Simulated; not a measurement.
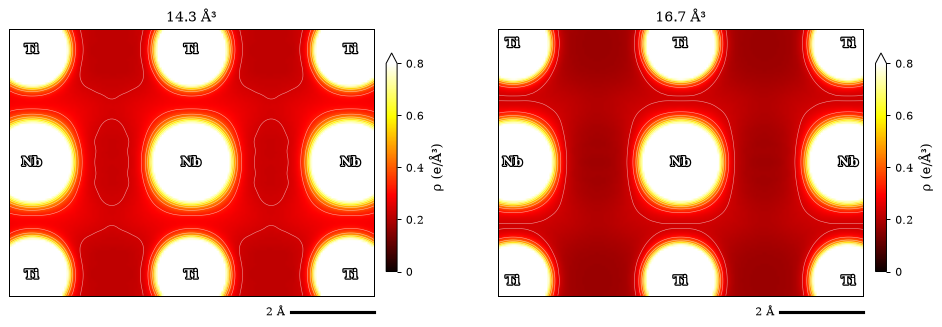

Ti$_{3}$Nb. The valence pseudo-density of cells scaled evenly to different volumes (given per atom above each panel), on the (101) plane of each (indices in the axes of the cell below), at one length scale and on one colour scale.

A structure from a database of computed crystals, not necessarily the ambient phase.

All numbers below come from Kohn-Sham DFT of a periodic cell, PBEsol, built-in PAW.

Core electrons are frozen (PAW), and the valence fields are smoothed inside the atomic spheres.

The largest cell:

```cif
data_structure
_symmetry_space_group_name_H-M 'P 1'
_symmetry_Int_Tables_number 1
_cell_length_a 4.0560
_cell_length_b 4.0560
_cell_length_c 4.0560
_cell_angle_alpha 90.000
_cell_angle_beta 90.000
_cell_angle_gamma 90.000
_cell_volume 66.72
loop_
_atom_site_label
_atom_site_type_symbol
_atom_site_fract_x
_atom_site_fract_y
_atom_site_fract_z
_atom_site_occupancy
Nb1 Nb 0.00000 0.00000 0.00000 1
Ti1 Ti 0.50000 0.50000 0.00000 1
Ti2 Ti 0.50000 0.00000 0.50000 1
Ti3 Ti 0.00000 0.50000 0.50000 1
```

| volume (Å³/atom) | Ti–Nb contact in the plane (Å) | ρ at its midpoint (e/Å³) | pressure (GPa) | 
| --- | --- | --- | --- |
| 14.27 | 2.722 | 0.299 | 30.0 | 
| 16.33 | 2.848 | ? | ? | 
| 16.68 | 2.868 | 0.245 | 2.0 | 

> Estimate the missing row, and compare with the calculation.

Over the known rows ln ρ falls by 1.36 per Å of Ti–Nb distance (the line through the two), which gives 0.252 e/Å³ at 2.848 Å; the calculation gives 0.252 e/Å³. For the pressure, a straight line in volume between the neighbouring rows gives 6.1 GPa; the calculation gives 5.0, lower because pressure rises ever faster on compression.

Cost: 3 timed runs behind this (PBEsol cell relaxation; inputs of 4 atoms) took 4.9 to 5.8 s of wall time each, on 2 threads of Intel Xeon 6975P-C (Granite Rapids). Launch command: `dft run input.yaml --threads 2 --pin off --max-ram 5632MiB --backend cpu --events-out ev --progress --plain --runs-dir out`. The hosts were shared, and the program was a development build.
